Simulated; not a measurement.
## Geometry relaxation, with input and output: AlAs

The run: geometry relaxation of AlAs (2 atoms in the cell). Method and program: DFT r2SCAN, scalar-relativistic, plane waves, PAW, no spin polarisation.

The structure derives from a Materials Project entry.

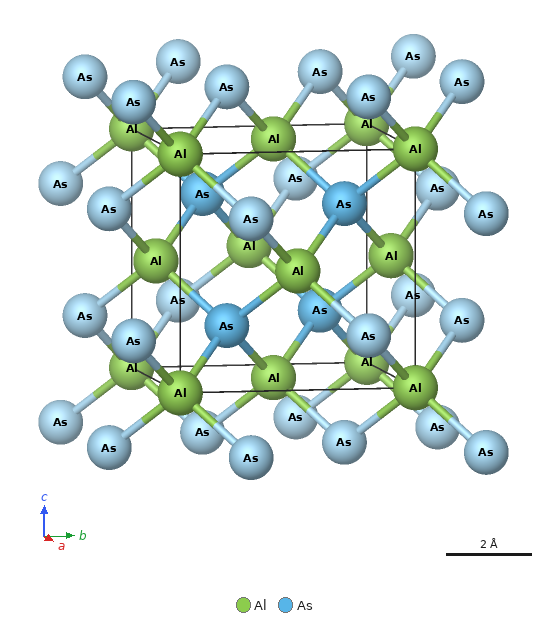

Figure 1. The structure as given in the input (ball-and-stick view of the cell 4 times as large as that of the calculation, set on its symmetry axes, seen slightly off an axis; neighbours outside the cell are drawn fainter). Near neighbours in the crystal (not all of them lie inside the picture): Al has 4 As at 2.46 Å; As has 4 Al at 2.46 Å.

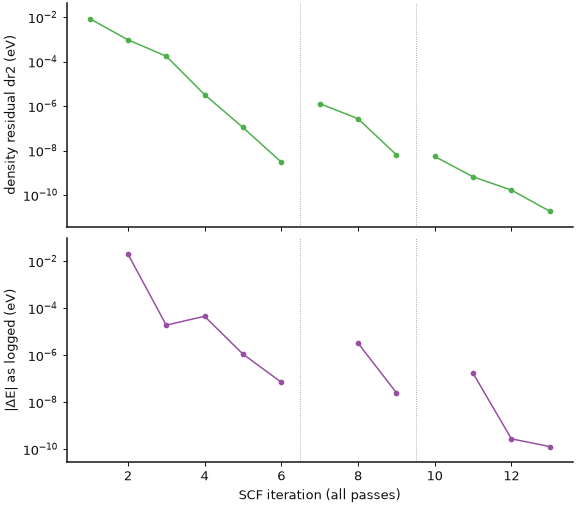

Figure 2. Convergence of the self-consistent field: density residual dr2 and size of the energy change against the SCF iteration. The dotted lines part the SCF passes of the relaxation: geometry steps, rejected trials and re-solves on a re-selected basis. The passes take 6, 3 and 4 iterations.

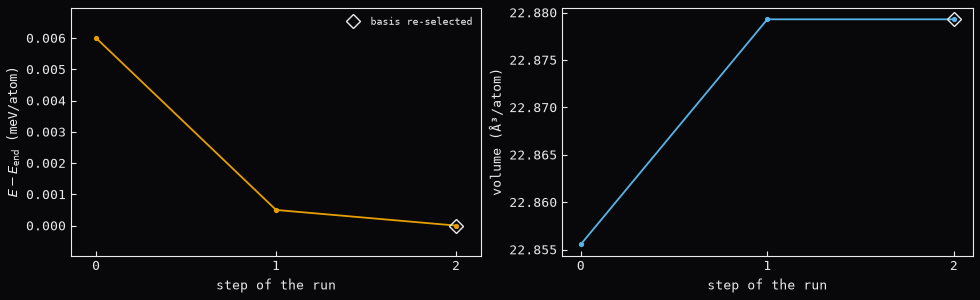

Figure 3. Progress of the relaxation, step by step (the first geometry is step 0 here and step 1 in the log). The atoms keep their places relative to the cell (all moves are under 0.005 Å). The volume changes by +0.1 %, with a = b = c 5.676 → 5.678 Å (0.0 %). The space group stays F-43m (No. 216). The energy falls by next to nothing (0.0 meV per atom) in 1 geometry step. All forces vanish by symmetry, so only the cell relaxes. Pressure: 0.09 GPa at the start and 0.01 GPa at the end. A last SCF at the same geometry on a re-selected plane-wave basis shifts the energy by next to nothing (0.0 meV per atom).

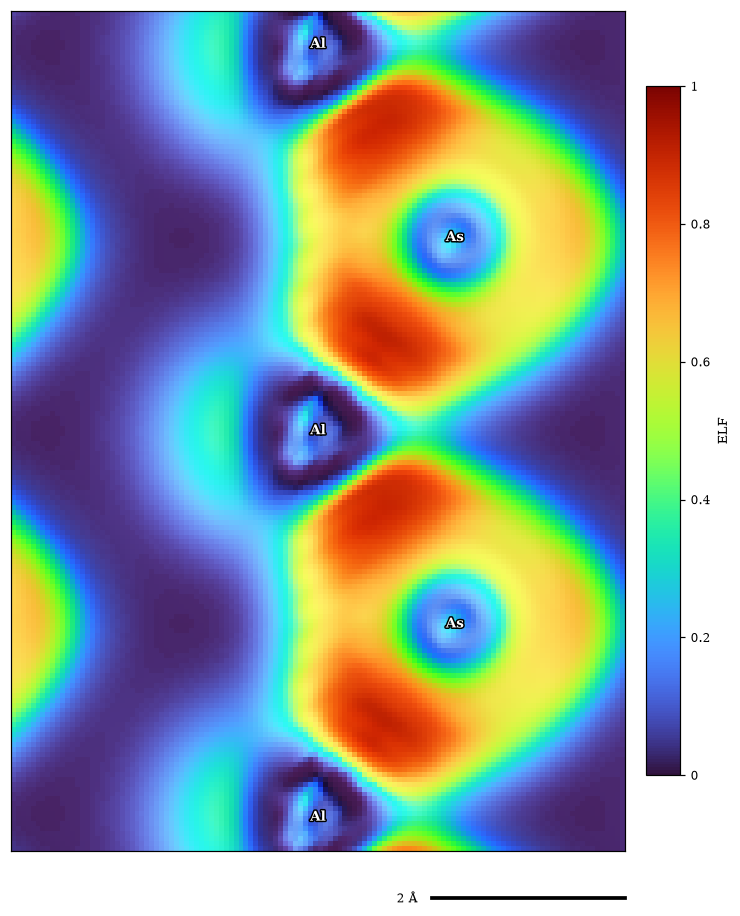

Figure 4. Electron localisation function on the (110) plane of the conventional cell. The section cuts through Al and As sites. Al–As (2.46 Å): the ELF peaks at about 0.95 between the atoms, which marks localised, shared-pair bonding. The plotted fields are those of the smooth pseudo-waves, so they aren't physical inside the PAW spheres.

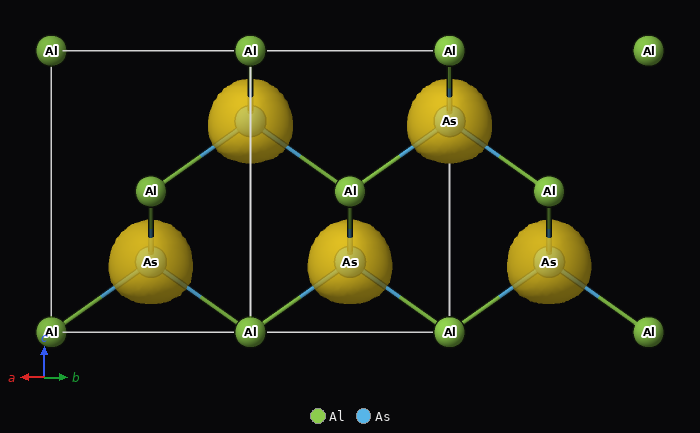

Figure 5. Isosurface of the valence electron density at 0.8 e/Å³ (yellow), seen along [110]. Sticks mark near contacts. The outline is the cell set on symmetry axes. At this value the density breaks into separate islands; it holds about 60 % of the electrons treated as valence. It is pinched off along the Al–As (2.46 Å) contacts. On the grid the lowest density along these lines, outside the cores, is 0.36 e/Å³ (Al–As, 2.46 Å).

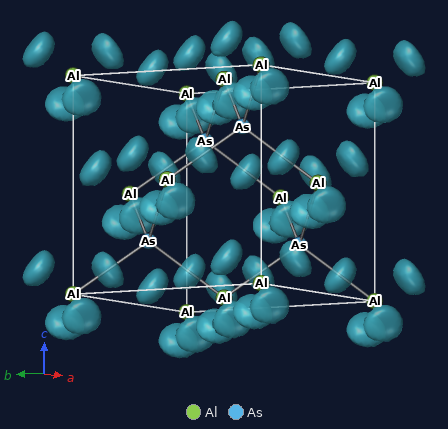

Figure 6. Isosurface of the electron localisation function at 0.85 (cyan), seen at an oblique angle. Only the valence region is drawn (cores and ρ < 0.01 e/Å³ removed). Sticks mark near contacts. The outline is the cell set on symmetry axes. The ELF exceeds this value in 16 regions between bonded Al–As atoms (shared pairs), counted in one cell of 8 atoms.  Values along some short contacts: Al–As (2.46 Å): the ELF peaks at about 0.95 between the atoms, as expected for localised, shared-pair bonding.

The input that produced these results follows, with the program's output.

Input file
```yaml
crystal:
  lattice:
    - [0.0, 2.8379008, 2.8379008]
    - [2.8379008, 0.0, 2.8379008]
    - [2.8379008, 2.8379008, 0.0]
  atoms:
    - { symbol: Al, position: [0.0, 0.0, 0.0] }
    - { symbol: As, position: [0.25, 0.25, 0.25] }
basis:
  ecutwfc: 500
kpoints:
  mp_grid: { grid: [8, 8, 8] }
hamiltonian:
  xc: r2scan
scf:
  occupations: { method: gaussian, width: 0.02 }
output:
  forces: true
  stress: true
  eigenvalues: true
  write_density: true
  write_potential: true
  elf: true
  volumetric_format: npy
relax:
  adjacent_minimum: "off"
  f_tol: 0.005
  max_steps: 80
  cell: { stress_tol: 0.05 }
```

Launch command:
```bash
dft run input.yaml --threads 8 --pin off --max-ram 20480MiB --backend cpu --events-out ev --progress --plain --runs-dir out
```

What the program printed
```
Engine: dft, x86_64-unknown-linux-gnu
Pseudopotentials: kind: paw
Pseudopotential: Al, paw, valence charge 3, recommended cutoff 500 eV (meta_gga), Al.paw
Pseudopotential: As, paw, valence charge 15, recommended cutoff 500 eV (meta_gga), As.paw
Functional definition: r2SCAN
  parameter k0 = 0.174
  parameter k1 = 0.065
  parameter a1 = 4.9479
  exchange = r2scan_x(k0 = k0, k1 = k1, a1 = a1)
  correlation = r2scan_c
Crystal: 2 atoms, lattice volume = 45.711 Å³
Basis set: ecut = 500 eV, 1211 PW (Γ), exchange–correlation on 120×120×120 points (64 copies of the dense FFT grid, shifted against one another)
Bands: 13, of which v1, the nominal top of the filled ones, is band 9 counted from 1 (8 counted from 0)
Symmetry: 24 space group operations
Space group: F-43m (ITA 216), of the structure as read, at distance tolerance 3.6e-5 Å
k-points: 29 of 512 (time reversal used)
Non-local potential: Al, projectors of the file, l = 0: 2, l = 1: 2, l = 2: 1
Non-local potential: As, projectors of the file, l = 0: 2, l = 1: 2, l = 2: 3, l = 3: 1
PAW form: soft (Blöchl's): semilocal exchange-correlation on the pseudo side does not see the compensation charge
PAW frozen core: Al, regenerated for the run's functional (the file was generated under x = pbe(κ = 0.804, μ = 0.2195149727645171), c = pbe(β = 0.06672455060314922))
PAW frozen core: As, regenerated for the run's functional (the file was generated under x = pbe(κ = 0.804, μ = 0.2195149727645171), c = pbe(β = 0.06672455060314922))
PAW one-centre angular grid: Al, 302 points (default); XC on 160 Gauss nodes
PAW one-centre angular grid: As, 590 points (default); XC on 160 Gauss nodes
Initial density: superposition of atomic densities (neutral atoms: chi_scale 0, normalization atom), corrected by the library's trained network
Initial wavefunctions: pseudopotential atomic-orbital guess
Functional: x = r2scan, c = r2scan; τ floored in thin density (d = 2e-4 eV/Å³)
SCF iter   1: F=—  HF=-5406.222690 eV  |F-HF|=—  |Δ(HF+E_count)|=         —  Δρ=3.13e-3  dr2=8.85e-3  dr2_τ=8.85e-3  ethr=1.77e-3  ⟨swp⟩=6.1  Hψ=2388  notcnv=0
preconditioner: auto → none  [insulator: Δε(μ)=1.808 eV  Ē_g=10.562 eV  σ=0.020 eV  W_gap=1.00  n_scr=14 (ndim 8)  ℏωp=15.5 eV  f_vac=0.007  D(μ)=0.00/eV (n_scr^D=0)  ε∞_Penn≈3.2]
SCF iter   2: F=—  HF=-5406.243422 eV  |F-HF|=—  |Δ(HF+E_count)|=   2.07e-2  Δρ=1.51e-3  dr2=9.80e-4  dr2_τ=2.85e-5  ethr=4.92e-5  ⟨swp⟩=2.9  Hψ=1047  notcnv=0
SCF iter   3: F=—  HF=-5406.243403 eV  |F-HF|=—  |Δ(HF+E_count)|=   1.92e-5  Δρ=7.22e-4  dr2=1.79e-4  dr2_τ=2.96e-6  ethr=5.44e-6  ⟨swp⟩=2.7  Hψ=734  notcnv=0
SCF iter   4: F=—  HF=-5406.243449 eV  |F-HF|=—  |Δ(HF+E_count)|=   4.57e-5  Δρ=1.13e-4  dr2=3.33e-6  dr2_τ=5.46e-8  ethr=9.93e-7  ⟨swp⟩=2.0  Hψ=476  notcnv=0
SCF iter   5: F=—  HF=-5406.243450 eV  |F-HF|=—  |Δ(HF+E_count)|=   1.12e-6  Δρ=1.73e-5  dr2=1.11e-7  dr2_τ=7.82e-10  ethr=1.85e-8  ⟨swp⟩=2.7  Hψ=601  notcnv=0
SCF iter   6: F=-5406.243450 eV  HF=-5406.243450 eV  |F-HF|=1.61e-9  |Δ(HF+E_count)|=   7.13e-8  Δρ=3.27e-6  dr2=3.05e-9  dr2_τ=1.31e-10  ethr=5.56e-10  ⟨swp⟩=8.9  Hψ=2646  notcnv=0
SCF 1 converged in 6 iterations: F = -5406.243450 eV  dr2 = 3.05e-9
  greatest PAW one-centre occupation: 0.999 electrons in one spin orbital (limit 2), on the As atom at site 1 (counted from 0), in its partial waves of l = 2
relax step   1: F+E_penalty+E_count = -5406.24344985 eV  Δ(F+E_penalty+E_count) = +0.000e0 eV  max|allowed force component| = 1.052e-16 eV/Å  Δτ_max = 0.0000 Å  P = +0.085 GPa  Ω = 45.711 Å³  (6 SCF iters, dr2 threshold 1.00e-7 eV, accepted)
Crystal: 2 atoms, lattice volume = 45.759 Å³
Initial density: handed on by an earlier stage of this run
Initial wavefunctions: those handed on with the density
iter 1 solved again at ethr=7.87e-9 eV; its pass at ethr=3.10e-3 eV (dr2=1.42e-6 eV) is discarded
SCF iter   1: F=—  HF=-5406.243457 eV  |F-HF|=—  |Δ(HF+E_count)|=         —  Δρ=4.09e-5  dr2=1.31e-6  dr2_τ=8.45e-7  ethr=7.87e-9  ⟨swp⟩=2.0  Hψ=2541  notcnv=0
preconditioner: auto → none  [insulator: Δε(μ)=1.815 eV  Ē_g=10.521 eV  σ=0.020 eV  W_gap=1.00  n_scr=14 (ndim 8)  ℏωp=15.5 eV  f_vac=0.006  D(μ)=0.00/eV (n_scr^D=0)  ε∞_Penn≈3.2]
SCF iter   2: F=—  HF=-5406.243461 eV  |F-HF|=—  |Δ(HF+E_count)|=   3.31e-6  Δρ=2.21e-5  dr2=2.77e-7  dr2_τ=3.01e-9  ethr=7.27e-9  ⟨swp⟩=2.0  Hψ=493  notcnv=0
SCF iter   3: F=-5406.243461 eV  HF=-5406.243461 eV  |F-HF|=1.66e-8  |Δ(HF+E_count)|=   2.56e-8  Δρ=3.18e-6  dr2=6.50e-9  dr2_τ=2.84e-10  ethr=1.01e-10  ⟨swp⟩=5.7  Hψ=2056  notcnv=0
SCF 2 converged in 3 iterations: F = -5406.243461 eV  dr2 = 6.50e-9
relax step   2: F+E_penalty+E_count = -5406.24346052 eV  Δ(F+E_penalty+E_count) = -1.067e-5 eV  max|allowed force component| = 4.209e-17 eV/Å  Δτ_max = 0.0000 Å  P = +0.006 GPa  Ω = 45.759 Å³  energy of the carried Pulay correction = -2.821e-6 eV  (3 SCF iters, dr2 threshold 1.82e-8 eV, accepted)
Initial wavefunctions: pseudopotential atomic-orbital guess (no wavefunctions were taken with the density)
iter 1 solved again at ethr=1.12e-7 eV; its pass at ethr=3.10e-3 eV (dr2=2.02e-5 eV) is discarded
SCF iter   1: F=—  HF=-5406.243461 eV  |F-HF|=—  |Δ(HF+E_count)|=         —  Δρ=3.21e-6  dr2=5.51e-9  dr2_τ=2.89e-10  ethr=1.12e-7  ⟨swp⟩=2.8  Hψ=3285  notcnv=0
eigensolver tolerance schedule: the retry pair's looser diagonalisation over-reported the residual by 3663.16 of it (diagonalisation noise at 0.15 of the residual, at the tolerance the schedule requests for it); recorded, not acted on — ethr = c·dr2/N_el stays at c = 1.0e-1
preconditioner: auto → none  [insulator: Δε(μ)=1.814 eV  Ē_g=10.522 eV  σ=0.020 eV  W_gap=1.00  n_scr=14 (ndim 8)  ℏωp=15.5 eV  f_vac=0.006  D(μ)=0.00/eV (n_scr^D=0)  ε∞_Penn≈3.2]
SCF iter   2: F=—  HF=-5406.243462 eV  |F-HF|=—  |Δ(HF+E_count)|=   1.72e-7  Δρ=1.52e-6  dr2=6.66e-10  dr2_τ=3.10e-11  ethr=3.06e-11  ⟨swp⟩=2.4  Hψ=658  notcnv=0
SCF iter   3: F=—  HF=-5406.243462 eV  |F-HF|=—  |Δ(HF+E_count)|=  2.76e-10  Δρ=7.68e-7  dr2=1.68e-10  dr2_τ=4.13e-12  ethr=3.70e-12  ⟨swp⟩=2.1  Hψ=641  notcnv=0
SCF iter   4: F=-5406.243462 eV  HF=-5406.243462 eV  |F-HF|=6.37e-12  |Δ(HF+E_count)|=  1.29e-10  Δρ=2.61e-7  dr2=1.88e-11  dr2_τ=6.93e-13  ethr=1.00e-12  ⟨swp⟩=3.9  Hψ=1553  notcnv=0
SCF 3 converged in 4 iterations: F = -5406.243462 eV  dr2 = 1.88e-11
relax step   3: F+E_penalty+E_count = -5406.24346161 eV  Δ(F+E_penalty+E_count) = -1.096e-6 eV  max|allowed force component| = 4.199e-17 eV/Å  Δτ_max = 0.0000 Å  P = +0.006 GPa  Ω = 45.759 Å³  stress off target by 6.04e-3 GPa  SCF on the basis re-selected at this cell (its energy is not comparable with the rows above)  (4 SCF iters)
basis re-selected at this cell: Δ(F+E_penalty+E_count) = -1.096e-6 eV, ΔP = -0.000 GPa vs the last step (what re-selecting the basis moved, of the pressure what is left beyond the Pulay correction that the steps carried, after the strain that the cell walked since its last selection, with what the two solves' SCF thresholds leave and, on support functions, any second-order correction that the steps lacked; it is no measure of the basis error at this ecutwfc). This SCF's stress stands 6.04e-3 GPa from its target on what of the cell is left free (relax.cell.stress_tol is 5.00e-2 GPa) and its largest allowed force component is 4.20e-17 eV/Å (relax.f_tol is 5.00e-3 eV/Å): within both
SCF converged after 4 iterations
Free energy (F): -5406.243462 eV
Harris-Foulkes:  -5406.243462 eV  (|F-HF|=6.37e-12)
Internal energy: -5406.243462 eV  (E = F + TS)
E sigma→0 (E₀):  -5406.243462 eV
Fermi energy:    6.965961 eV
--- Per-component energies (eV) ---
  E_band       = -278.691278
  E_kinetic    = 126.843495
  E_local      = -2122.700384  (includes V_loc(G=0)·N_el)
  E_nonlocal   = -660.212213
  E_hartree    = 1135.806184
  E_xc         = -111.231900
  E_vxc        = -115.691554  (∫ρ·V_xc dr)
  E_paw        = -2321.247059  (= ΣΔE_a)
  E_vpaw       = 215.910395  (= ΣTr[D̂ρ^β])
  E_aug_tail   = -0.000007  (compensation charges beyond the density's cutoff)
  E_vtau       = 5.546744  (kinetic-family band-sum trace: ∫τ·v_τ [+ j·A + Jᵃ·Aᵃ] dr)
  E_ewald      = -1451.984062
  E_core_change = -1.517516  (= ΣΔE_core)
  E_smearing   = -0.000000  (= −TS)
  E_closure    = 0.000000  (closes the sum)
  Σ components = -5406.243462   (vs F -5406.243462, Δ=0.00e0)
--- Forces (eV/Å), atoms counted from 1 ---
  atom   1  Al     0.00000000    -0.00000000    -0.00000000
  atom   2  As    -0.00000000    -0.00000000     0.00000000
  max |Σ_I F_I| component: 8.25e-17 eV/Å
--- Stress (GPa, compression-positive) ---
        0.006040      -0.000000       0.000000
        0.000000       0.006040       0.000000
        0.000000       0.000000       0.006040
  P = ⅓ Tr σ = 0.0060 GPa (0.060 kbar)
--- Band table (eV; the first three rows and the last of 29) ---
  k-point 0: bands = ["-28.9002", "-28.9002", "-28.9002", "-28.8873", "-28.8873", "-6.2096", "6.0587", "6.0587", "6.0587", "8.6905", "10.7656", "10.7656", "10.7656"]
  k-point 1: bands = ["-28.9002", "-28.9001", "-28.9001", "-28.8872", "-28.8872", "-6.0512", "4.6742", "5.8961", "5.8961", "9.3711", "11.0574", "11.0574", "11.2176"]
  k-point 2: bands = ["-28.9000", "-28.8997", "-28.8997", "-28.8872", "-28.8872", "-5.6124", "2.6650", "5.5715", "5.5715", "9.1638", "11.4116", "11.4116", "13.0774"]
  k-point 28: bands = ["-28.8999", "-28.8993", "-28.8981", "-28.8875", "-28.8867", "-4.1458", "0.9170", "2.8288", "3.2121", "10.7812", "12.1945", "12.3370", "12.6176"]
--- Relaxed structure (2 steps of the walk, 2 accepted, 1 SCFs on fresh bases) ---
  F+E_penalty+E_count = -5406.24346161 eV   max|allowed force component| = 4.199e-17 eV/Å   (the final SCF, on the basis selected at the relaxed cell)
  cell:  # Å, volume = 45.7586 Å³
    - [3.4552991598073216e-34, 2.838883489923209, 2.838883489923209]
    - [2.838883489923209, 3.453706856047042e-33, 2.838883489923209]
    - [2.838883489923209, 2.838883489923209, 3.006269499408398e-33]
  atoms:
    - { symbol: Al, position: [-4.33343729482111e-34, 3.6406528659590075e-34, 4.503098787603666e-34] }
    - { symbol: As, position: [0.25, 0.25, 0.25] }
```

Trajectory as extended XYZ (Å, eV, eV/Å), 3 frames, from step=1 to step=3
```
2
Lattice="0.0000 2.8379 2.8379 2.8379 0.0000 2.8379 2.8379 2.8379 0.0000" Properties=species:S:1:pos:R:3:forces:R:3 step=1 energy=-5406.24345 pressure_GPa=0.09
Al    0.0000    0.0000    0.0000    0.0000   0.0000   0.0000
As    1.4189    1.4189    1.4189    0.0000   0.0000   0.0000
2
Lattice="0.0000 2.8389 2.8389 2.8389 0.0000 2.8389 2.8389 2.8389 0.0000" Properties=species:S:1:pos:R:3:forces:R:3 step=2 energy=-5406.24346 pressure_GPa=0.01
Al    0.0000    0.0000    0.0000    0.0000   0.0000   0.0000
As    1.4194    1.4194    1.4194    0.0000   0.0000   0.0000
2
Lattice="0.0000 2.8389 2.8389 2.8389 0.0000 2.8389 2.8389 2.8389 0.0000" Properties=species:S:1:pos:R:3:forces:R:3 step=3 energy=-5406.24346 pressure_GPa=0.01
Al    0.0000    0.0000    0.0000    0.0000   0.0000   0.0000
As    1.4194    1.4194    1.4194    0.0000   0.0000   0.0000
```

Summary

| quantity | value |
| --- | --- |
| outcome | converged |
| space group (tolerance 0.01 Å) | F-43m (216) |
| electrons treated | 18 |
| free energy | −5406.2435 eV |
| Fermi energy | 6.966 eV |
| gap on the k-point mesh | 1.81 eV |
| pressure | 0.01 GPa |
| final volume | 45.76 Å³ |
| largest force (length of the vector) at the end | under 0.001 eV/Å |
| final cell | a = 4.015 Å, b = 4.015 Å, c = 4.015 Å, α = 60.00°, β = 60.00°, γ = 60.00° |
| hardware | 8 threads of Intel Xeon @ 2.70GHz, 189 GiB of memory available, shared host |
| wall time | 5.5 s (CPU time 27 s) |
| peak memory | 0.53 GiB |
